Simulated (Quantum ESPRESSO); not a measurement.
**Energy of AlRu along an even scaling of the cell**

System: AlRu (Pm-3m, 2 atoms in the cell).
Method: Kohn-Sham DFT of a periodic cell, LDA, GBRV 1.5 LDA, no spin polarisation (Quantum ESPRESSO 7.5).

The 7 runs differ only in the geometry, by an even scaling of the cell at fixed fractional positions. The structure derives from an entry of the Crystallography Open Database.

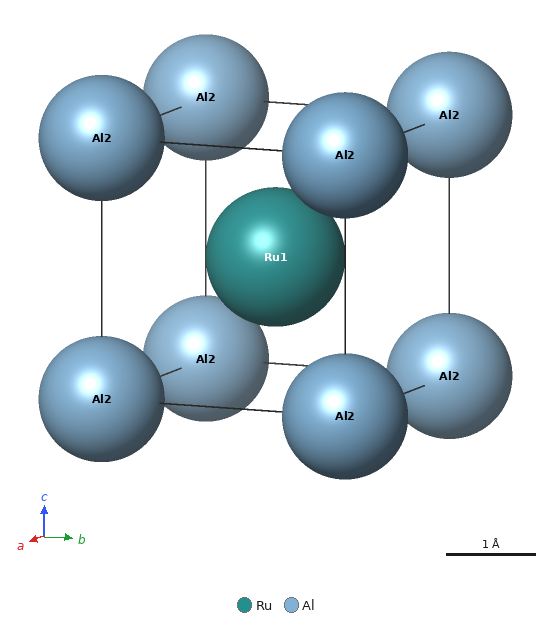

Figure 1. The structure of run 4 (spheres-only view of the cell of the calculation, seen slightly off an axis; atoms are numbered from 1 in the order of the input). An atom can appear more than once, as a periodic image.

## Input of run 4
```
&CONTROL
  calculation = 'scf'
  prefix = 'pwscf'
  outdir = './tmp'
  pseudo_dir = './pseudo'
  tprnfor = .true.
  tstress = .true.
  disk_io = 'nowf'
/
&SYSTEM
  ibrav = 0
  nat = 2
  ntyp = 2
  ecutwfc = 45
  ecutrho = 360
  nbnd = 16
  occupations = 'smearing'
  smearing = 'fd'
  degauss = 0.00367493
/
&ELECTRONS
  conv_thr = 4d-10
  electron_maxstep = 120
  mixing_beta = 0.5
/
ATOMIC_SPECIES
Ru   101.0700 ru_lda_v1.2.uspp.F.UPF
Al    26.9815 al_lda_v1.uspp.F.UPF
CELL_PARAMETERS angstrom
   2.9916000000    0.0000000000    0.0000000000
   0.0000000000    2.9916000000    0.0000000000
   0.0000000000    0.0000000000    2.9916000000
ATOMIC_POSITIONS crystal
Ru     0.5000000000    0.5000000000    0.5000000000
Al     0.0000000000    0.0000000000    0.0000000000
K_POINTS automatic
9 9 9 0 0 0
```

Command:
```bash
OMP_NUM_THREADS=1 mpirun -n 2 pw.x -nk 2 -in pw.in > pw.out
```

Lattice vectors (Å) and fractional positions of run 4:
```
   2.991600    0.000000    0.000000
   0.000000    2.991600    0.000000
   0.000000    0.000000    2.991600
Ru  0.500000  0.500000  0.500000
Al  0.000000  0.000000  0.000000
```

Run 5 differs from it as follows:
```diff
-   2.9916000000    0.0000000000    0.0000000000
-   0.0000000000    2.9916000000    0.0000000000
-   0.0000000000    0.0000000000    2.9916000000
+   3.0114124979    0.0000000000    0.0000000000
+   0.0000000000    3.0114124979    0.0000000000
+   0.0000000000    0.0000000000    3.0114124979
```

## Results, with one run withheld

| run | volume per atom (Å³) | free energy per atom, from the lowest run given (meV) | pressure (GPa) |
| --- | --- | --- | --- |
| 1 | 12.584 | 5.66 | 5.96 |
| 2 | 12.851 | 0.00 | 0.76 |
| 3 | 13.119 | 2.54 | −3.90 |
| 4 | 13.387 | 12.49 | −8.05 |
| 5 | 13.655 | ? | ? |
| 6 | 13.922 | 51.37 | −15.08 |
| 7 | 14.190 | 79.01 | −18.04 |

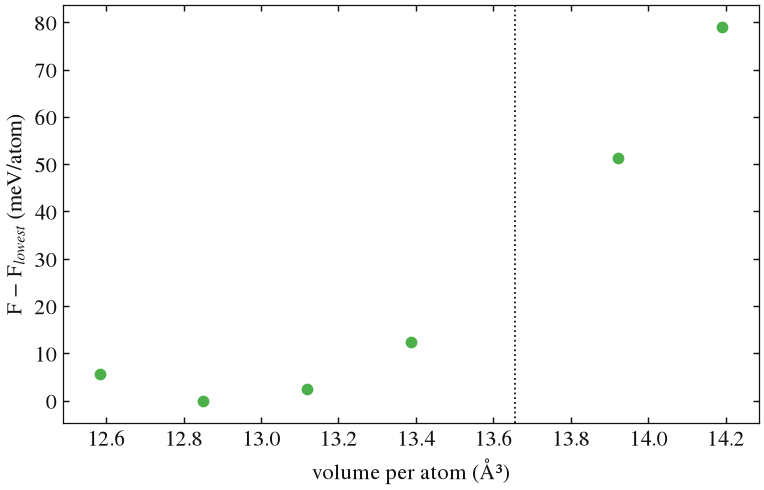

Figure 2. Free energy per atom of the runs given; the dotted line marks run 5.

Estimate the energy of run 5 from the others.

A cubic polynomial in V^(−2/3) (the Birch–Murnaghan form), fitted to the 6 runs given, misses them by at most 0.01 meV per atom. With x = V^(−2/3) − 0.17794 Å⁻², it reads F = 9.4756 − 4929.8 x + 6.2876e+05 x² + 8.6221e+05 x³ (meV per atom). At run 5 it gives 29.03 meV per atom, and the run itself gives 28.99. The slope of the fit gives a pressure −dF/dV of −11.71 GPa there, and the run prints −11.77 GPa. The two needn't agree exactly: the fit is approximate, and the printed stress carries an error of its own. The fit has its minimum at 12.897 Å³ per atom, where V d²F/dV² gives 233 GPa: the bulk modulus at this level, since symmetry fixes the shape and the positions.

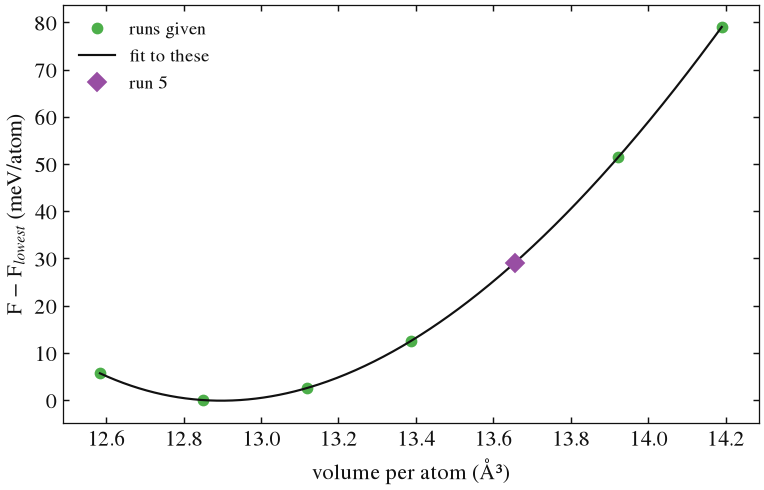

Figure 3. The fit and the withheld run.

## Some lines of the output (run 5)
```
[...]
     total energy              =    -200.76694418 Ry
     total energy              =    -201.16711140 Ry
     total energy              =    -201.16856987 Ry
     total energy              =    -201.17308139 Ry
     total energy              =    -201.17318286 Ry
     total energy              =    -201.17323790 Ry
     total energy              =    -201.17323834 Ry
     total energy              =    -201.17323871 Ry
     total energy              =    -201.17323877 Ry
     the Fermi energy is    15.4662 ev
!    total energy              =    -201.17323877 Ry
     The total energy is F=E-TS. E is the sum of the following terms:
     Computing stress (Cartesian axis) and pressure
          total   stress  (Ry/bohr**3)                   (kbar)     P=     -117.66
```

Notes on the run: negative rho.

Cost: 7 timed runs behind this (LDA single point; inputs of 2 atoms) took 5.3 to 5.8 s of wall time each (median 5.5 s), on 2 MPI ranks of Arm Neoverse V1. The hosts were shared with other jobs.
